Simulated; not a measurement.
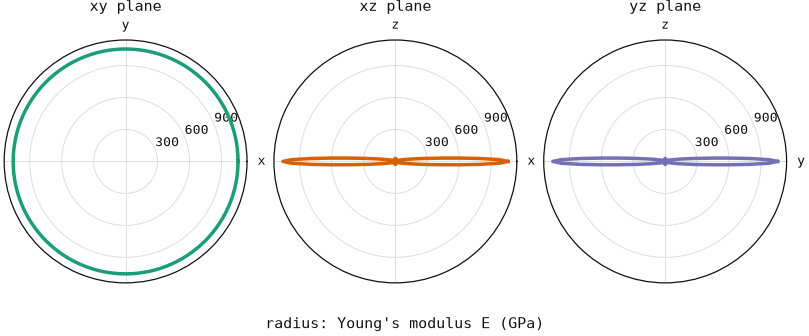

The plot gives the computed Young's modulus as a function of direction in the xy, xz and yz planes.

How it was computed, with an electronic-structure code: elastic stress-strain coefficients at zero temperature from small strains of the given cell, Voigt order xx yy zz yz xz xy, Cartesian axes of the cell vectors; plane waves with PAW datasets, Γ-centred k mesh. Level: LDA, no spin polarisation.

Question: For which of these solids was it computed?
A. ScAl, Pm-3m (No. 221), 17.2 Å³/atom, ions relaxed
B. C, P6_3/mmc (No. 194), 8.6 Å³/atom, ions relaxed
C. TiSi, Fm-3m (No. 225), 15.5 Å³/atom, ions relaxed

Answer: B, C: E along x, y, z: 1050, 1050, 28.5 GPa. The others give: TiSi, E along x, y, z: 291, 291, 291 GPa; ScAl, E along x, y, z: 43, 43, 43 GPa.

For C, limits of the calculation: metal sensitive to the k mesh.

For ScAl, limits of the calculation: metal sensitive to the k mesh.

For TiSi, limits of the calculation: metal sensitive to the k mesh.

Run times: 3 timed runs behind this (LDA elastic-constant; inputs of 2 to 4 atoms) needed 20 s to 2.8 min of wall time each, on 1 to 4 threads of AMD EPYC (Zen 3) or Intel Xeon at 2.5 GHz (Skylake/Cascade Lake). The hosts were shared with other jobs. The program was a development build.
